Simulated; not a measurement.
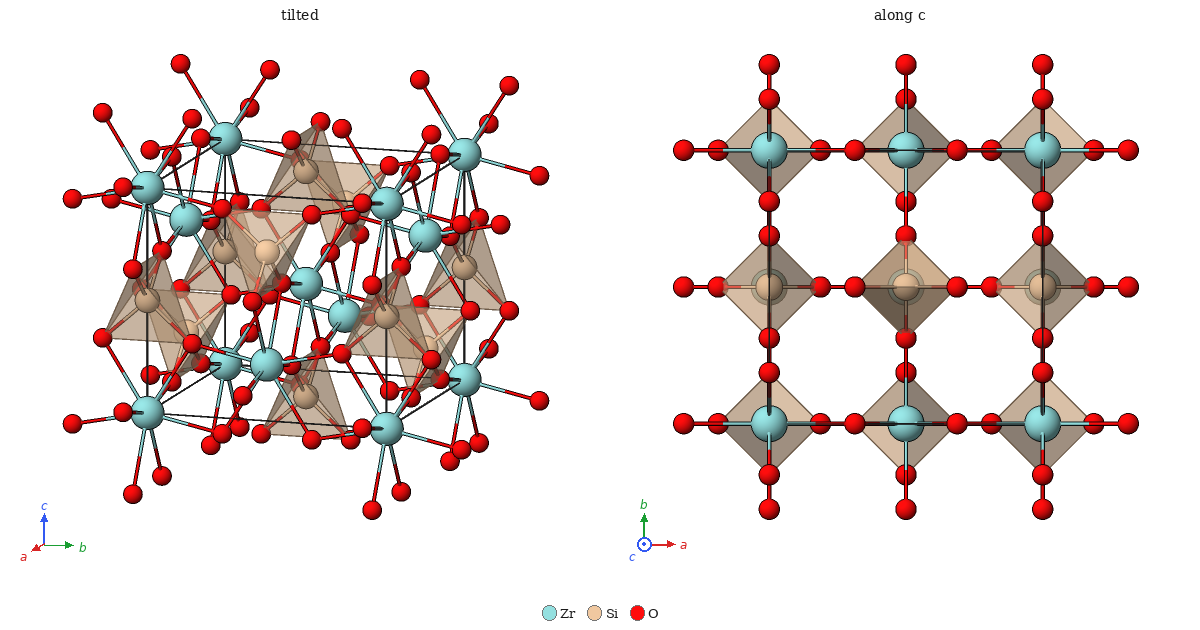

Drawn in the polyhedral manner and seen slightly off an axis and along the c axis. Thin lines show the conventional unit cell, with boundary atoms drawn in all their periodic places. A few atoms beyond the faces are included.

ZrSiO4, space group I4_1/amd (No. 141), a = 6.44 Å, b = 6.44 Å, c = 5.89 Å, α = 90.00°, β = 90.00°, γ = 90.00°.

The calculation used DFT PBE, scalar-relativistic, plane waves, PAW, with plane waves to 420 eV, k-points about 0.24 Å⁻¹ apart, Gaussian smearing of 0.02 eV, no spin polarisation.

Is the electronic structure metallic or gapped?

An insulator at this level, with a gap of 5.15 eV on the k-mesh (the true edges may lie between mesh points, so the gap can be somewhat smaller).

The structure comes from a structure based on an entry of the Crystallography Open Database. It was relaxed at fixed volume with DFT PBE, scalar-relativistic, plane waves, PAW.

At this level of theory the cell isn't at rest (compressed, at 24 GPa), so its distances can differ from those at equilibrium, the more so the softer the solid.

Time and hardware: the PBE fixed-volume relaxation behind this (12 atoms in its input) needed 8.8 s of wall time on 2 threads of AMD EPYC 9B45 (Zen 5), with a peak memory of 0.58 GiB. The host was shared, so the time is rough. The program was a development build.
